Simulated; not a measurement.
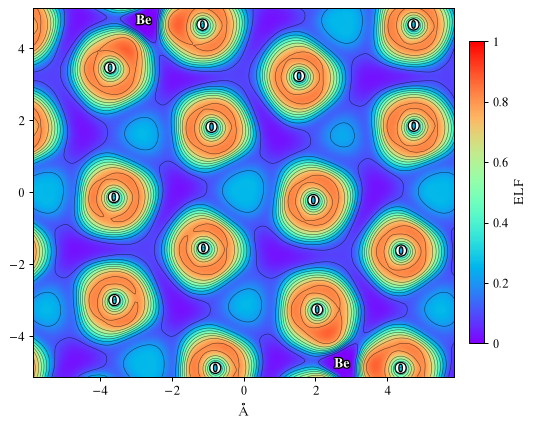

The picture shows: BeIn₁₅O₂₄ (cell with a defect). ELF on the (111) plane of the calculation cell.

Spin-polarised.

Method: DFT PBEsol, scalar-relativistic, plane waves, PAW.

```
Be In O
1.0
    -5.51244   -3.18261    4.84570
     5.51244   -3.18261    4.84570
     0.00000    6.36521    4.84570
Be In O
1 15 24
Direct
  0.58739 0.58739 0.58739
  0.14070 0.14255 0.64577
  0.14255 0.64577 0.14070
  0.64577 0.14070 0.14255
  0.85395 0.85395 0.85395
  0.36286 0.35763 0.85448
  0.35763 0.85448 0.36286
  0.85448 0.36286 0.35763
  0.35271 0.35271 0.35271
  0.85235 0.85207 0.37087
  0.85207 0.37087 0.85235
  0.37087 0.85235 0.85207
  0.13853 0.13853 0.13853
  0.64012 0.64417 0.15317
  0.64417 0.15317 0.64012
  0.15317 0.64012 0.64417
  0.59998 0.25152 0.39365
  0.10158 0.74712 0.40250
  0.10071 0.25394 0.89645
  0.60746 0.76605 0.91989
  0.25152 0.39365 0.59998
  0.76605 0.91989 0.60746
  0.74712 0.40250 0.10158
  0.25394 0.89645 0.10071
  0.39365 0.59998 0.25152
  0.89645 0.10071 0.25394
  0.91989 0.60746 0.76605
  0.40250 0.10158 0.74712
  0.42598 0.72153 0.59622
  0.89982 0.26037 0.60199
  0.89603 0.75108 0.11257
  0.39871 0.24705 0.09848
  0.59622 0.42598 0.72153
  0.11257 0.89603 0.75108
  0.09848 0.39871 0.24705
  0.60199 0.89982 0.26037
  0.72153 0.59622 0.42598
  0.24705 0.09848 0.39871
  0.26037 0.60199 0.89982
  0.75108 0.11257 0.89603
```

Read the bonding off the picture.

Answer.
- Atoms in the plane: Be and O.
- Atoms just off the plane (In, 0.8 Å away) can leave unmarked features too.
- Be–O (1.64 Å): the ELF peaks at about 0.90 in the valence shell of O, 0.7 Å from its nucleus, and is about 0.85 at the midpoint.

Cost: the PBEsol relaxation behind this (40 atoms in its input) took 3 min (wall time) on 8 threads of Arm Neoverse V2, with a peak memory of 2.3 GiB. Command: `dft run input.yaml --threads 8 --pin off --max-ram 16384MiB --backend cpu --events-out ev --progress --plain --runs-dir out`. The host was shared, and the program was a development build.
